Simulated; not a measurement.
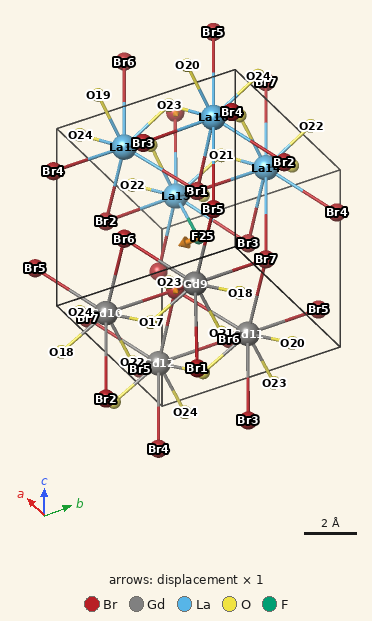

This is a relaxation of a defect cell of composition La4Gd4Br8O8F. The starting structure is drawn; orange arrows show the displacements, at their true length.

A ball-and-stick model of the cell of the calculation (origin shifted), seen from a free direction.

Atoms near the defect were shaken at random by about 0.05 Å in each direction, so part of the fall in energy undoes that.

Method: DFT r2SCAN, scalar-relativistic, plane waves, PAW.

Input file:
```yaml
crystal:
  lattice:
    - [7.9902395256, 0.0, 0.0]
    - [0.0, 7.9902395256, 0.0]
    - [0.0, 0.0, 8.2790361628]
  atoms:
    - { symbol: Br, position: [0.2484087367, 0.2605925932, 0.6599721019] }
    - { symbol: Br, position: [0.25, 0.75, 0.6586555704] }
    - { symbol: Br, position: [0.7496201894, 0.2530405327, 0.6505346453] }
    - { symbol: Br, position: [0.75, 0.75, 0.6586555704] }
    - { symbol: Br, position: [0.5, 0.5, 0.3358528235] }
    - { symbol: Br, position: [0.5, 0.0, 0.3358528235] }
    - { symbol: Br, position: [0.0, 0.5, 0.3358528235] }
    - { symbol: Br, position: [-0.0007055559, -0.0091748425, 0.3329692157] }
    - { symbol: Gd, position: [0.25, 0.25, 0.1406319759], spin: 7.55 }
    - { symbol: Gd, position: [0.25, 0.75, 0.1406319759], spin: 7.55 }
    - { symbol: Gd, position: [0.75, 0.25, 0.1406319759], spin: 7.55 }
    - { symbol: Gd, position: [0.75, 0.75, 0.1406319759], spin: 7.55 }
    - { symbol: La, position: [0.0027825817, -0.0042385689, 0.8598798893] }
    - { symbol: La, position: [0.0, 0.5, 0.8529543134] }
    - { symbol: La, position: [0.5, 0.0, 0.8529543134] }
    - { symbol: La, position: [0.5, 0.5, 0.8529543134] }
    - { symbol: O, position: [0.25, 0.0, 0.0059531584] }
    - { symbol: O, position: [0.25, 0.5, 0.0059531584] }
    - { symbol: O, position: [0.75, 0.0, 0.0059531584] }
    - { symbol: O, position: [0.75, 0.5, 0.0059531584] }
    - { symbol: O, position: [0.0, 0.25, 0.0059531584] }
    - { symbol: O, position: [0.0, 0.75, 0.0059531584] }
    - { symbol: O, position: [0.5, 0.25, 0.0059531584] }
    - { symbol: O, position: [0.5, 0.75, 0.0059531584] }
    - { symbol: F, position: [0.0074483353, 0.1262031279, 0.5775690569] }
  host:
    lattice:
      - [3.9951197628, 0.0, 0.0]
      - [0.0, 3.9951197628, 0.0]
      - [0.0, 0.0, 8.2790361628]
    atoms:
      - { symbol: Br, position: [0.5, 0.5, 0.6586555704] }
      - { symbol: Br, position: [0.0, 0.0, 0.3358528235] }
      - { symbol: Gd, position: [0.5, 0.5, 0.1406319759] }
      - { symbol: La, position: [0.0, 0.0, 0.8529543134] }
      - { symbol: O, position: [0.5, 0.0, 0.0059531584] }
      - { symbol: O, position: [0.0, 0.5, 0.0059531584] }
basis:
  ecutwfc: 500
  xc_grid: 3
kpoints:
  mp_grid: { grid: [2, 2, 2], shift: [0.5, 0.5, 0.5] }
hamiltonian:
  xc: r2scan
scf:
  occupations: { method: gaussian, width: 0.02 }
  lower_state_search: "off"
output:
  forces: true
  stress: false
  eigenvalues: true
  populations: true
  hubbard: { sites: [{ species: Gd, l: f }] }
  charged_corrections: { defect_position: [0.0, 0.125, 0.58333333] }
magnetization:
  spin_polarized: true
relax:
  adjacent_minimum: "off"
  f_tol: 0.03
  max_steps: 40
```

Run as
```bash
dft run input.yaml --threads 8 --pin off --max-ram 14336MiB --backend cpu --events-out ev --progress --plain --runs-dir out
```

Which element moves most?

Answer. Fluorine: up to 0.96 Å, against 0.22 Å for bromine.

What did the optimiser do to the structure, and how much energy did it gain?

Answer. After 7 accepted moves (8 points after the start) the energy has fallen by 1.179 eV per cell of the calculation. The largest force component goes from 2.2 to 0.023 eV/Å. 1 step only repeated the SCF at the same geometry. The largest move is that of F25, 0.96 Å along −b. By element the largest moves are F 0.96 Å, Br 0.22 Å, La 0.10 Å, Gd 0.08 Å, O 0.06 Å. The lattice vectors keep their values. Near-neighbour distances that change, for instance: Br1–F25 2.308 → 2.996 Å, Br3–F25 2.374 → 3.003 Å, La13–F25 2.559 → 2.291 Å, Br3–La16 3.268 → 3.133 Å. Bond angles that change, for instance: Gd9–Br8–Gd12 121.1° → 127.6°, La13–Br3–La16 118.1° → 122.6°, Gd9–Br8–Gd11 74.8° → 78.6°.

Limits of the set-up: the periodic images lie only 8.0 Å apart, so the values are limited by the cell's size.

Timing: the r2SCAN relaxation behind this (25 atoms in its input) took 7 min (wall time) on 8 threads of Arm Neoverse V1, with a peak memory of 4.4 GiB. The machine was shared with other jobs. The program was a development build.
